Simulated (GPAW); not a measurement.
```
Nb O
1.0
     6.18220    0.00000    0.00000
     0.00000    5.25261    0.00000
    -2.80016    0.00000    5.13074
Nb O
4 10
Direct
  0.18970 0.03939 0.29506
  0.68970 0.53939 0.29506
  0.31030 0.53939 0.70494
  0.81030 0.03939 0.70494
  0.07688 0.71419 0.35373
  0.57688 0.21419 0.35373
  0.32310 0.56098 0.03605
  0.82310 0.06098 0.03605
  0.17690 0.06098 0.96395
  0.67690 0.56098 0.96395
  0.42312 0.21419 0.64627
  0.92313 0.71419 0.64627
  0.00000 0.28286 0.50000
  0.50000 0.78286 0.50000
```

Space group C2; a structure from a database of computed crystals, not necessarily the ambient phase; not relaxed (largest force 0.8 eV/Å); computed pressure about −7 GPa in this cell.

Computed with GPAW 26.7.0, Kohn-Sham DFT of a periodic cell, PBE, GPAW PAW data sets (gpaw-data 1.2.1).

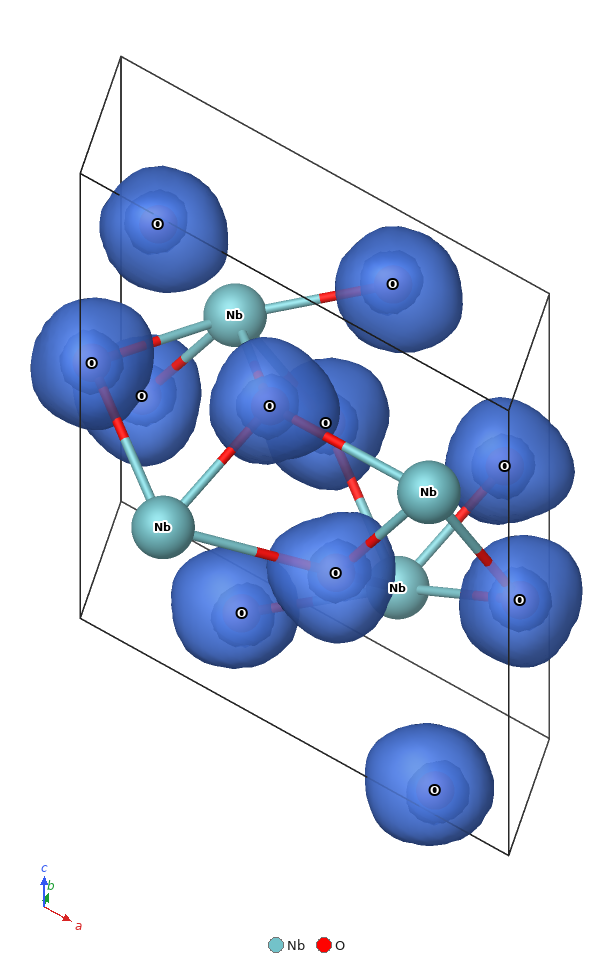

Nb2O5. Isosurface of the ELF at 0.75 (blue), seen at an oblique angle. Core shells and regions of very low density are left out. Sticks mark near contacts.

Core electrons are frozen (PAW), and the valence fields are smoothed inside the atomic spheres.

Q: Describe the localisation domains.

A: The ELF exceeds this value in ten regions wrapped around O (the valence shell of each), counted in one cell of 14 atoms. Any copies at cell faces, edges or corners count once. Profiles from the grid: Nb–O (1.90 Å): the ELF peaks at about 0.80 in the valence shell of O, 0.5 Å from its nucleus, and is about 0.45 at the midpoint. Nb–O (2.04 Å): the ELF peaks at about 0.85 in the valence shell of O, 0.6 Å from its nucleus, and drops to about 0.35 between the two atoms.

Q: Does the calculation make it a metal, or give it a gap?

A: It is gapped, with a Kohn–Sham gap of 1.9 eV on the k-point mesh (the band edges may lie off the mesh, which would make the gap smaller).

A run of the PBE single point behind this (7 atoms in its input) took 15 min (wall time) on one thread of Intel Xeon at 2.5 GHz (Skylake/Cascade Lake). The host was shared, so the time is rough.
